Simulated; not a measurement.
## Te4Mo3 in space group R-3: the states at the Fermi level

Input

```yaml
crystal:
  lattice:
    - [5.0895, 2.9384242, 3.89133333]
    - [-5.0895, 2.9384242, 3.89133333]
    - [0.0, -5.87684839, 3.89133333]
  atoms:
    - { symbol: Te, position: [0.29112, 0.29112, 0.29112] }
    - { symbol: Te, position: [0.70888, 0.70888, 0.70888] }
    - { symbol: Te, position: [0.87742, 0.61856, 0.24499] }
    - { symbol: Te, position: [0.24499, 0.87742, 0.61856] }
    - { symbol: Te, position: [0.61856, 0.24499, 0.87742] }
    - { symbol: Te, position: [0.12258, 0.38144, 0.75501] }
    - { symbol: Te, position: [0.75501, 0.12258, 0.38144] }
    - { symbol: Te, position: [0.38144, 0.75501, 0.12258] }
    - { symbol: Mo, position: [0.95521, 0.25991, 0.08152] }
    - { symbol: Mo, position: [0.08152, 0.95521, 0.25991] }
    - { symbol: Mo, position: [0.25991, 0.08152, 0.95521] }
    - { symbol: Mo, position: [0.04479, 0.74009, 0.91848] }
    - { symbol: Mo, position: [0.91848, 0.04479, 0.74009] }
    - { symbol: Mo, position: [0.74009, 0.91848, 0.04479] }
basis:
  ecutwfc: 420
kpoints:
  mp_grid: { grid: [6, 6, 6] }
hamiltonian:
  xc: pbe
  pseudopotentials: { kind: paw }
scf:
  occupations: { method: gaussian, width: 0.05 }
output:
  forces: true
  eigenvalues: true
  eigenstates:
    nscf_kmesh: { grid: [12, 12, 12] }
    top_band: c6
    de_dk: true
    localisation: true
  stress: true
checkpoint:
  write: ck
  compress: false
  write_wavefunctions: false
  write_every: 100000
```

Command:

```sh
dft run input.yaml --threads 4 --pin off --max-ram 9216MiB --backend cpu --events-out ev --progress --plain --runs-dir out
```

Theory: DFT PBE, scalar-relativistic, plane waves, PAW; levels and slopes on a dense k mesh at the converged density. No spin polarisation. The levels come from a k mesh of 12×12×12 points. The geometry was not relaxed.

Part 1: The sheets

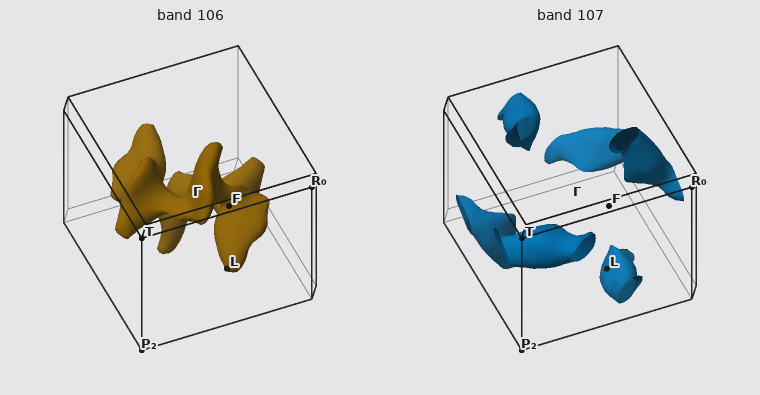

Computed Fermi surface of this crystal. Each panel holds one band. The brighter face of a sheet looks towards empty states.

**Describe the Fermi surface sheet by sheet.**

Two bands cross the Fermi level; this is a three-dimensional metal.

Band 106: one hole pocket in a ring or shell around Γ (5.3 % of the zone). Band 107: one electron pocket in a ring or shell around T (5.3 % of the zone).

**What does the calculation give for N(E_F) and the Drude plasma frequency?**

The density of states at the Fermi level is 6.7 states/eV per primitive cell. The intraband plasma frequencies along the cartesian axes x, y and z of the cell as given are 1.2, 1.2 and 0.83 eV.

Part 2: Weight on the atoms

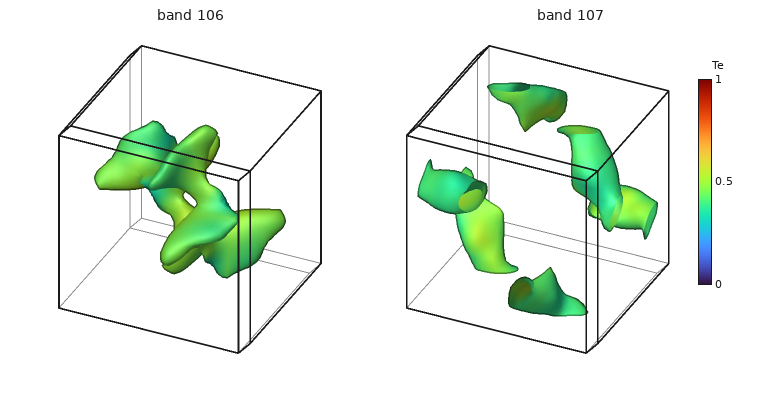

Fermi surface of this crystal, coloured by the weight of the states on Te (Voronoi cells).

**How much Te character do the sheets have, and what else?**

Band 106: Mo (54 %) and Te (46 %). Band 107: Mo (58 %) and Te (42 %).

Part 3: Speeds

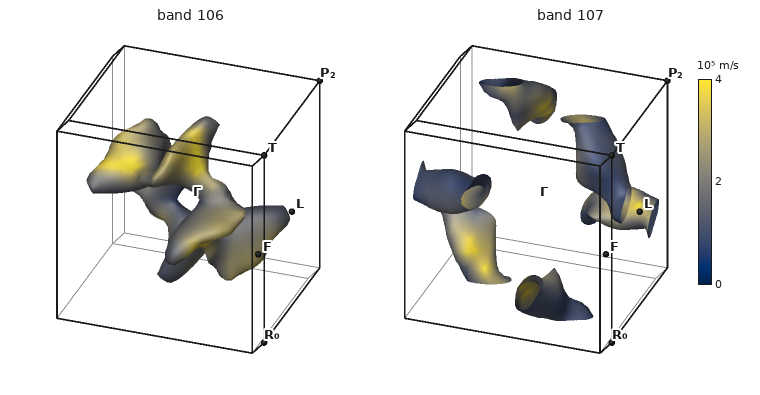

Fermi surface of this crystal, coloured by the Fermi speed.

**How fast are the electrons on each sheet?**

Band 106: 1.2 to 3.8 × 10⁵ m/s over most of the sheet, 2.0 × 10⁵ m/s on average over states. Band 107: 0.92 to 3.7 × 10⁵ m/s over most of the sheet, 1.6 × 10⁵ m/s on average over states.

Part 4: Cuts and bands

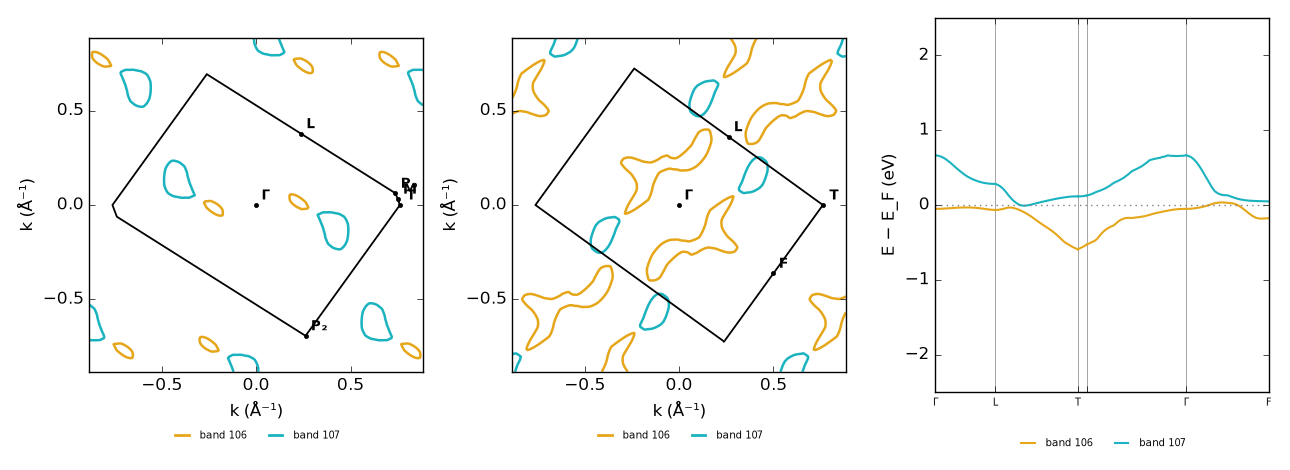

This crystal: cuts through the Fermi surface in the plane through Γ, T and M and the plane through Γ, T and L, and the bands that cross the Fermi level.

**For each band, read its level at the labelled points (eV from the Fermi level).**

```csv
band,Γ,T,L,F
band 106,−0.05,−0.59,−0.07,−0.18
band 107,+0.67,+0.12,+0.28,+0.05
```

Negative values are filled states.

Spin-orbit coupling is left out; with Te and Mo it can split, shift or remove sheets. Necks and pockets thinner than about two mesh steps aren't resolved, so separate pockets may in truth be joined.

Cost: 8.2 min on 4 threads of Arm Neoverse N1, on a shared host, peak memory 4.8 GiB.
